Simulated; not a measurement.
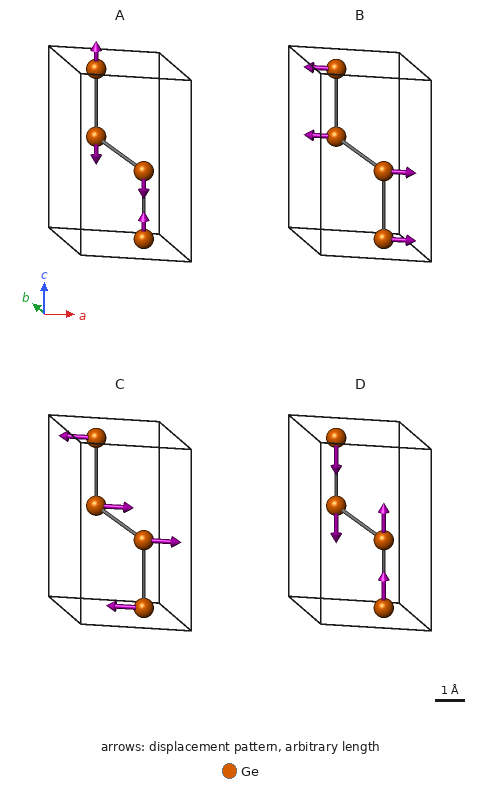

Four optical modes of crystalline Ge relaxed at 3 GPa at the zone centre, in no order (one member of each degenerate set). The purple arrows give the relative displacements of the atoms. A ball-and-stick model of the cell of the calculation, seen slightly off an axis.

All numbers below come from an electronic-structure code, DFT PBEsol, scalar-relativistic, plane waves, PAW. Set-up: plane-wave cutoff 420 eV; k-point mesh 12 × 12 × 8; occupations fermi dirac; smearing width 0.15 eV; target pressure 3 GPa; no spin polarisation.

The frequencies depend somewhat on the k-mesh and the smearing.

Order them from the lowest to the highest frequency (imaginary ones first).

Answer. C (47 cm⁻¹), D (214 cm⁻¹), A (250 cm⁻¹), B (285 cm⁻¹). C, E₂u: All motion is along a; atoms of one kind move against one another, with no net shift of their sublattice. D, B₁g: All motion is along c; atoms of one kind move against one another, with no net shift of their sublattice. A, B₂u: All motion is along c; atoms of one kind move against one another, with no net shift of their sublattice. B, E₂g: All motion is along a; atoms of one kind move against one another, with no net shift of their sublattice. The crystal is metallic in this run.

The PBEsol phonon run behind this took 7 min of wall time on one thread of AMD EPYC 7R43 (Zen 3), with a peak memory of 2.4 GiB. The command was `dft run input.yaml --threads 1 --pin off --max-ram 3072MiB --backend cpu --events-out ev --progress --plain --runs-dir out`. The host was shared, so the time is rough. The program was a development build.
